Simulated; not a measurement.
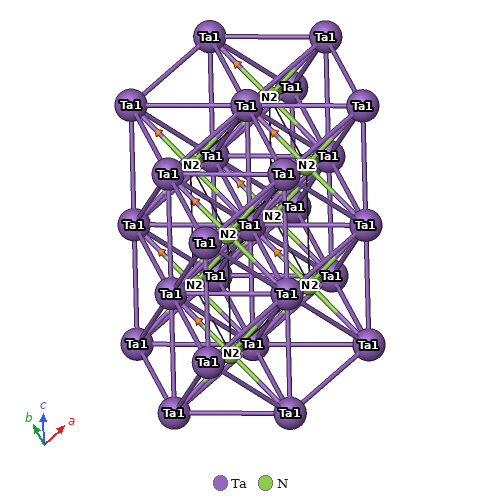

The system is TaN (Fm-3m, No. 225; 2 atoms in the cell); the picture shows the reference structure; orange arrows give the pattern of the mode. The energy is mapped over a normal mode and a strain (zone-centre modes of the 2-atom cell of this scan) (x, y and z along the cube axes). The first coordinate is: amplitude of mode 4 (384 cm⁻¹), largest displacement in the unstrained cell; the second: strain +e along z and -e/2 along x and y. Nothing is relaxed (the pattern is fixed in fractional coordinates). The grid has 7 × 7 points; 28 points were computed and 21 follow by symmetry. Points are written as (first, second). Energies are in eV per cell, from the lowest grid point. Computed with DFT PBE, scalar-relativistic, plane waves, PAW. Settings: cutoff 520 eV, k-mesh 18×18×18, gaussian smearing 0.15 eV, no spin polarisation.

Its coordinates:

```
CELL_PARAMETERS angstrom
0.00000 2.20811 2.20811
2.20811 0.00000 2.20811
2.20811 2.20811 0.00000
ATOMIC_POSITIONS crystal
Ta 0.50000 0.50000 0.50000
N 0.00000 0.00000 0.00000
```

The input of one point:

```yaml
crystal:
  lattice:
    - [0.0, 2.2081122569, 2.2081122569]
    - [2.2081122569, 0.0, 2.2081122569]
    - [2.2081122569, 2.2081122569, 0.0]
  atoms:
    - { symbol: Ta, position: [0.5, 0.5, 0.5] }
    - { symbol: "N", position: [0.0, 0.0, 0.0] }
basis:
  ecutwfc: 520.0
kpoints:
  mp_grid: { grid: [18, 18, 18] }
hamiltonian:
  xc: pbe
  pseudopotentials: { kind: paw, paw: { folder: soft_1 } }
scf:
  occupations: { method: gaussian, width: 0.15 }
output:
  forces: true
  stress: true
  eigenvalues: true
  write_density: true
  write_potential: true
  elf: true
  volumetric_format: npy
```

Range: amplitude of mode 4 (384 cm⁻¹), largest displacement in the unstrained cell from −0.27 to 0.27 Å; strain +e along z and -e/2 along x and y from −7.00 to 7.00 %.

**What landscape does the calculation give?**

The lowest grid point is at (0.00 Å, 0.00 %). No other kind of well shows on this grid. The highest grid point, (−0.27 Å, 7.00 %), lies 0.817 eV above the lowest.

| second ↓, first → | −0.27 | −0.18 | −0.09 | 0.00 | 0.09 | 0.18 | 0.27 |
| --- | --- | --- | --- | --- | --- | --- | --- |
| 7.00 | 0.817 | 0.454 | 0.264 | 0.205 | 0.264 | 0.454 | 0.817 |
| 4.67 | 0.640 | 0.318 | 0.152 | 0.102 | 0.152 | 0.318 | 0.640 |
| 2.33 | 0.498 | 0.214 | 0.071 | 0.029 | 0.071 | 0.214 | 0.498 |
| 0.00 | 0.407 | 0.157 | 0.035 | 0.000 | 0.035 | 0.157 | 0.407 |
| −2.33 | 0.375 | 0.162 | 0.061 | 0.033 | 0.061 | 0.162 | 0.375 |
| −4.67 | 0.410 | 0.238 | 0.159 | 0.139 | 0.159 | 0.238 | 0.410 |
| −7.00 | 0.518 | 0.389 | 0.337 | 0.324 | 0.337 | 0.389 | 0.518 |

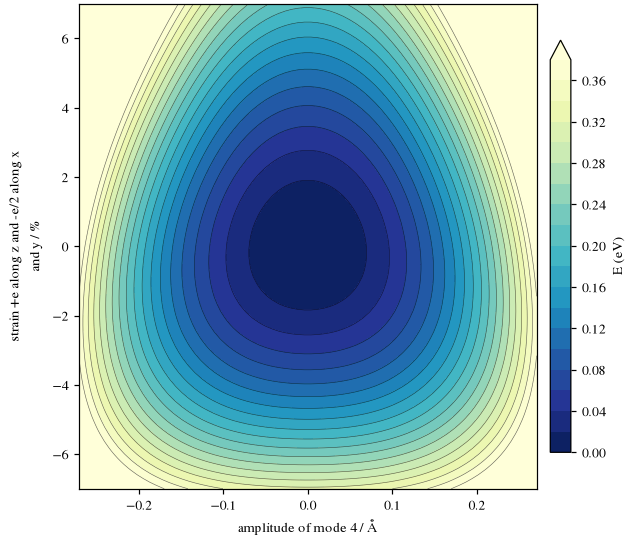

Drawn: filled contours, one colour for all values above the top of the scale. Between grid points the surface is interpolated.

Each point was launched as `dft run input.yaml --threads 1 --pin off --max-ram 2048MiB --backend cpu --events-out ev --progress --plain --runs-dir out`. Time for the 28 points that were run: 11 min on 1 thread of Intel(R) Xeon(R) Platinum 8259CL CPU @ 2.50GHz (Skylake/Cascade Lake), on a shared host.
